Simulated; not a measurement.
Take the following structure.

```cif
data_structure
_symmetry_space_group_name_H-M 'P m c 21'
_symmetry_Int_Tables_number 26
_cell_length_a 5.0722
_cell_length_b 4.4704
_cell_length_c 7.5309
_cell_angle_alpha 90.000
_cell_angle_beta 90.000
_cell_angle_gamma 90.000
_cell_volume 170.76
loop_
_atom_site_label
_atom_site_type_symbol
_atom_site_symmetry_multiplicity
_atom_site_Wyckoff_symbol
_atom_site_fract_x
_atom_site_fract_y
_atom_site_fract_z
_atom_site_occupancy
Se1 Se 2 b 0.50000 0.25160 0.00000 1
Se2 Se 2 a 0.00000 0.12190 0.37480 1
O1 O 4 c 0.24700 0.15200 0.84100 1
O2 O 2 b 0.50000 0.62000 0.96100 1
O3 O 2 a 0.00000 0.74600 0.67200 1
```

Question: Say what kind of structure these coordinates give.

Answer: It has the composition SeO2. The lattice is primitive orthorhombic and the space group Pmc2_1 (No. 26). The cell comprises 4 formula units: 4 Se, 8 O. Each Se atom is coordinated by three O in a trigonal pyramidal arrangement at 1.64 to 1.81 Å. O takes three kinds of site: 4c with two Se in a bent arrangement at 1.77 to 1.81 Å; 2b with one Se at 1.67 Å; 2a with one Se at 1.64 Å. The bonds build SeO2 chains along [100].

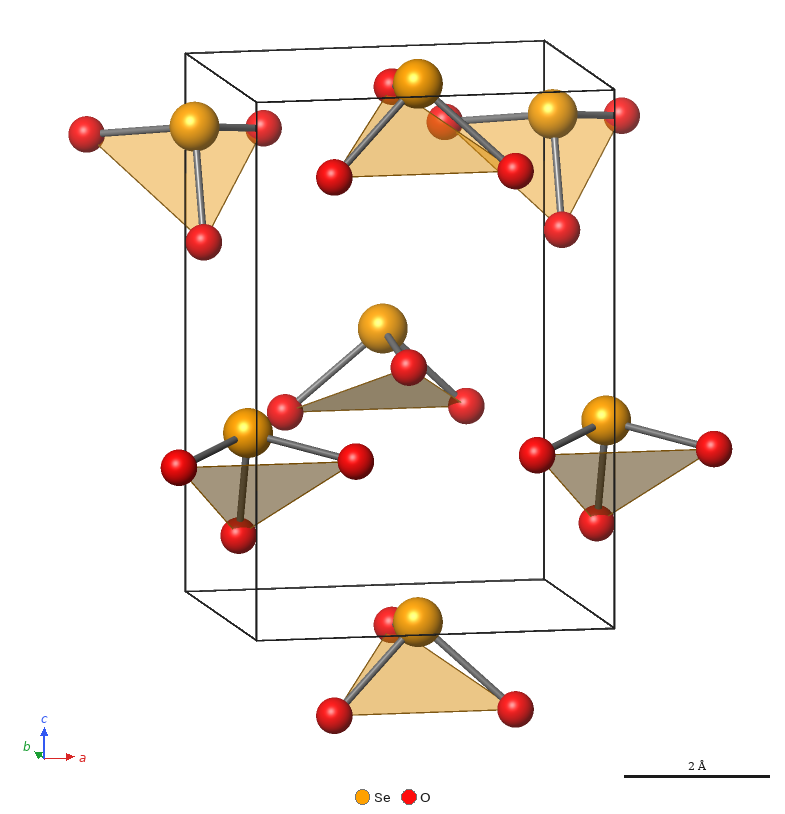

An orthographic polyhedral view of the structure, slightly off an axis. Lines trace the edges of the conventional unit cell. A few atoms beyond the faces are included.

The structure comes from a structure as deposited in the Crystallography Open Database. Earlier steps of the study may have refined or changed the cell and positions. The program was used for an electronic-structure calculation on it.

At this level of theory the cell isn't at rest (force components up to 1.3 eV/Å), so its distances can differ from those at equilibrium, the more so the softer the solid.

The PBE+D3(BJ) single point behind this (12 atoms in its input) took 16 s on 2 threads of Arm Neoverse V1, with a peak memory of 0.52 GiB. The command was `dft run input.yaml --threads 2 --pin off --max-ram 5120MiB --backend cpu --events-out ev --progress --plain --runs-dir out`. The host was shared, so the time is rough. The program was a development build.
